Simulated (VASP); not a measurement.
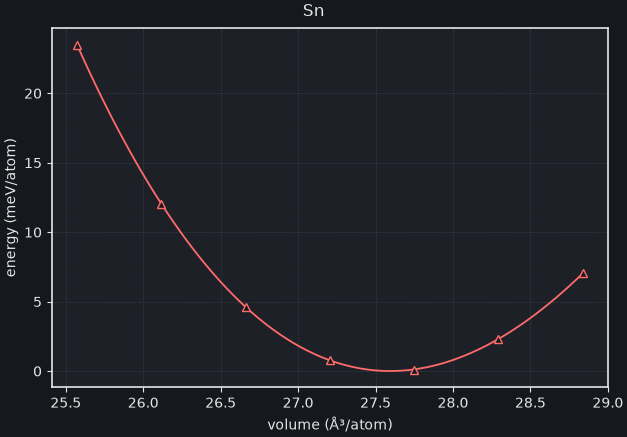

The figure shows the energy against volume for Sn, space group Im-3m (No. 229).

Starting cell:
```
Sn
1.0
    -1.89465    1.89465    1.89465
     1.89465   -1.89465    1.89465
     1.89465    1.89465   -1.89465
Sn
1
Direct
  0.00000 0.00000 0.00000
```

How it was computed, with VASP 6.6.1: plane-wave DFT, no spin polarisation; energies at scaled volumes of the given cell, shape and fractions fixed, counted from the fit's minimum, third-order Birch-Murnaghan fit. Level: PBE.

```
       setting                                 value
        k mesh                              10×10×10
   occupations                           Fermi–Dirac
smearing width                               0.05 eV
    potentials  VASP PAW PBE potentials, recommended
   wave cutoff                                520 eV
```

From this curve and the settings, what does the calculation give for the pressure at the same points?

The pressure falls from 3.95 GPa at volume 25.57 Å³/atom to −1.80 GPa at 28.84 Å³/atom, and changes sign near 27.57 Å³/atom.

```csv
volume (Å³/atom),pressure (GPa)
25.57,3.95
26.12,2.70
26.66,1.57
27.20,0.60
27.75,-0.29
28.29,-1.08
28.84,-1.80
```

Wall-clock times: PBE single point, 7.7 s; PBE equation of state (7 runs), 8.8 to 92 s each. They ran on one MPI rank of Intel Xeon Platinum 8259CL (Skylake/Cascade Lake). Launch command: `mpirun -np 1 vasp_std > vasp.out`. Each time covers all that its run computed. The hosts were shared with other jobs.
